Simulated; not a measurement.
System: SiO₂, space group P6_222 (No. 180).

Starting cell:
```xyz
9
Lattice="5.0797 0.0000 0.0000 -2.5399 4.3992 0.0000 0.0000 0.0000 5.5590" Properties=species:S:1:pos:R:3 pbc="T T T"
Si    2.5399    0.0000    0.0000
Si    1.2699    2.1996    1.8530
Si   -1.2699    2.1996    3.7060
O     1.5828    0.9138    0.9265
O     0.0000    1.8277    2.7795
O     3.4969    0.9138    4.6325
O     0.9570    3.4853    0.9265
O     2.5399    2.5715    2.7795
O    -0.9570    3.4853    4.6325
```

Displacement pattern for amplitude 1 (x, y, z for each atom, in the order of the cell):
```csv
atom,x,y,z
Si1,0.00,0.00,0.07
Si2,0.00,0.00,-0.01
Si3,0.00,0.00,-0.06
O4,0.50,-0.25,0.68
O5,-0.56,0.18,-0.81
O6,0.47,-0.17,0.13
O7,-0.50,0.25,0.68
O8,0.56,-0.18,-0.81
O9,-0.47,0.17,0.13
```

Computed with an electronic-structure code: a normal mode of the cell frozen into a crystal at growing amplitude, by plane-wave density functional theory with PAW datasets, free energies less that of the undisturbed cell; scalar-relativistic. Level: PBEsol, no spin polarisation.

```
       setting                   value
   wave cutoff                  420 eV
        k mesh                   6×6×4
   occupations                Gaussian
smearing width                 0.05 eV
       k shift  (0, 0, 0) (mesh steps)
         start                 relaxed
```

What does the calculation give for the energy change against mode amplitude? The mode amplitude takes the values −0.3000, −0.2250, −0.1500, −0.0750, 0.0000, 0.0750, 0.1500, 0.2250, 0.2625, 0.3000 Å.

The energy rises on both sides of the starting structure, which is therefore the lowest of these points. The energy change is 1543.7 meV/cell at mode amplitude −0.3000 Å and 1551.9 meV/cell at 0.3000 Å; the lowest computed point is at mode amplitude 0.0000 Å (0.0 meV/cell), in a single well. The harmonic force constant k (E = k x²/2 near the start) is 33.6 eV/Å². The phonon wavenumber is 374 cm⁻¹.

```
mode amplitude, largest move (Å)  energy change (meV/cell)
                         -0.3000                    1543.7
                         -0.2250                     862.1
                         -0.1500                     380.7
                         -0.0750                      94.7
                          0.0000                       0.0
                          0.0750                      94.6
                          0.1500                     379.9
                          0.2250                     861.9
                          0.2625                    1180.0
                          0.3000                    1551.9
```

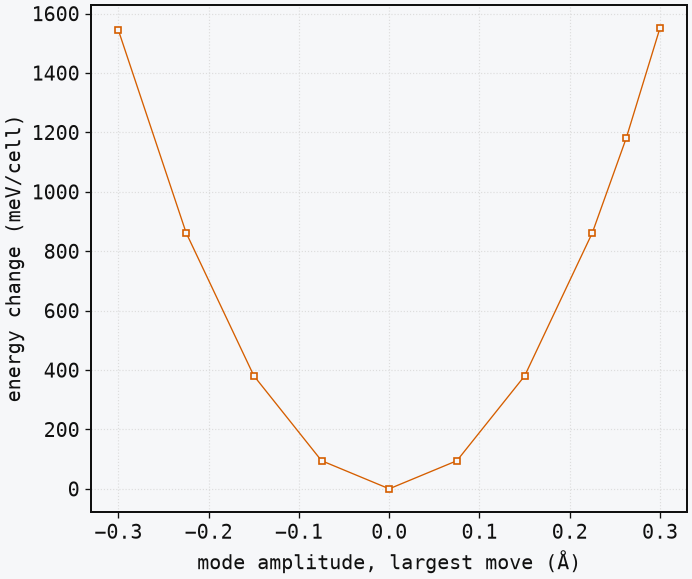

Cost: 10 of the runs behind this (PBEsol single point; inputs of 9 atoms) took 4 to 17 s of wall time each (median 12 s), on 2 threads of Arm Neoverse V1. Launch command: `dft run input.yaml --threads 2 --pin off --max-ram 5120MiB --backend cpu --events-out ev --progress --plain --runs-dir out`. The hosts were shared, and the program was a development build.
